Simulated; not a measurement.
System: Ti (space group Fm-3m).

How it was computed, with an electronic-structure code: plane-wave DFT, no spin polarisation; energies at scaled volumes of the given cell, shape and fractions fixed, counted from the fit's minimum, third-order Birch-Murnaghan fit. All runs: no spin polarisation.

occupations Fermi–Dirac; smearing width 0.05 eV; potentials built-in PAW.

Settings that differ: LDA: density cutoff 1680 eV, wave cutoff 420 eV, k mesh 11×11×11; r2SCAN: density cutoff 2000 eV, wave cutoff 500 eV, k mesh 11×11×11; PBEsol: density cutoff 1680 eV, wave cutoff 420 eV, k mesh 11×11×11; PBE0: density cutoff 1680 eV, wave cutoff 420 eV, k mesh 6×6×6.

Predict the energy against volume, with one curve for each functional. The cases: LDA; r2SCAN; PBEsol; PBE0.

The fitted equilibrium volumes, smallest first, are LDA 15.992, PBEsol 16.651, PBE0 17.217, r2SCAN 17.351 Å³/atom. The fitted bulk moduli, smallest first, are r2SCAN 110.1, PBEsol 113.9, LDA 123.4, PBE0 128.3 GPa.

LDA:
```json
{"volume (Å³/atom)": "15.73", "energy (meV/atom)": "1.74"}
{"volume (Å³/atom)": "16.06", "energy (meV/atom)": "0.11"}
{"volume (Å³/atom)": "16.40", "energy (meV/atom)": "3.78"}
{"volume (Å³/atom)": "16.73", "energy (meV/atom)": "12.25"}
{"volume (Å³/atom)": "17.07", "energy (meV/atom)": "25.07"}
{"volume (Å³/atom)": "17.40", "energy (meV/atom)": "41.86"}
{"volume (Å³/atom)": "17.73", "energy (meV/atom)": "62.25"}
```

r2SCAN:
```json
{"volume (Å³/atom)": "15.73", "energy (meV/atom)": "59.55"}
{"volume (Å³/atom)": "16.06", "energy (meV/atom)": "36.50"}
{"volume (Å³/atom)": "16.40", "energy (meV/atom)": "19.47"}
{"volume (Å³/atom)": "16.73", "energy (meV/atom)": "7.99"}
{"volume (Å³/atom)": "17.07", "energy (meV/atom)": "1.66"}
{"volume (Å³/atom)": "17.40", "energy (meV/atom)": "0.04"}
{"volume (Å³/atom)": "17.73", "energy (meV/atom)": "2.84"}
```

PBEsol:
```json
{"volume (Å³/atom)": "15.73", "energy (meV/atom)": "19.86"}
{"volume (Å³/atom)": "16.06", "energy (meV/atom)": "7.82"}
{"volume (Å³/atom)": "16.40", "energy (meV/atom)": "1.42"}
{"volume (Å³/atom)": "16.73", "energy (meV/atom)": "0.14"}
{"volume (Å³/atom)": "17.07", "energy (meV/atom)": "3.54"}
{"volume (Å³/atom)": "17.40", "energy (meV/atom)": "11.20"}
{"volume (Å³/atom)": "17.73", "energy (meV/atom)": "22.78"}
```

PBE0:
```json
{"volume (Å³/atom)": "15.73", "energy (meV/atom)": "59.19"}
{"volume (Å³/atom)": "16.06", "energy (meV/atom)": "34.47"}
{"volume (Å³/atom)": "16.40", "energy (meV/atom)": "16.87"}
{"volume (Å³/atom)": "16.73", "energy (meV/atom)": "5.73"}
{"volume (Å³/atom)": "17.07", "energy (meV/atom)": "0.55"}
{"volume (Å³/atom)": "17.40", "energy (meV/atom)": "0.76"}
{"volume (Å³/atom)": "17.73", "energy (meV/atom)": "5.97"}
```

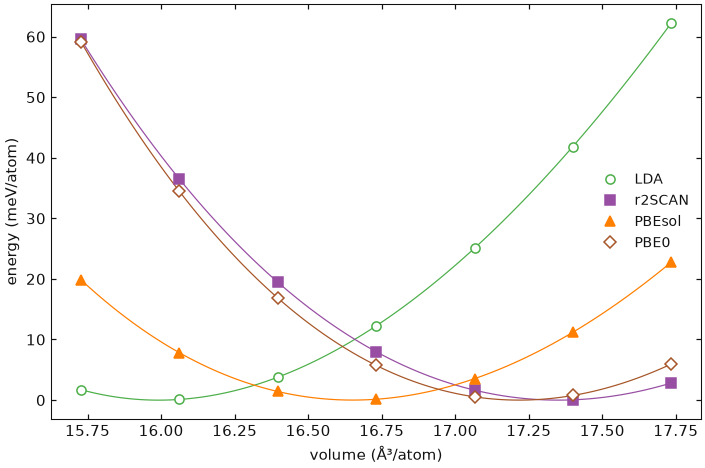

Note: coarse k mesh (PBE0).

Run times: 32 timed runs behind this took 0.59 to 77 s of wall time each (median 1.3 s), on 2 threads of AMD EPYC 7R43 (Zen 3). For example: LDA single point (7 runs), 0.59 to 0.86 s each; PBEsol single point (7 runs), 0.7 to 1.1 s each; LDA equation of state, 4.6 s; PBEsol equation of state, 6 s; PBE0 single point (7 runs), 10 to 13 s each; PBE0 equation of state, 77 s. Each time covers all that its run computed. The hosts were shared with other jobs. The program was a development build.
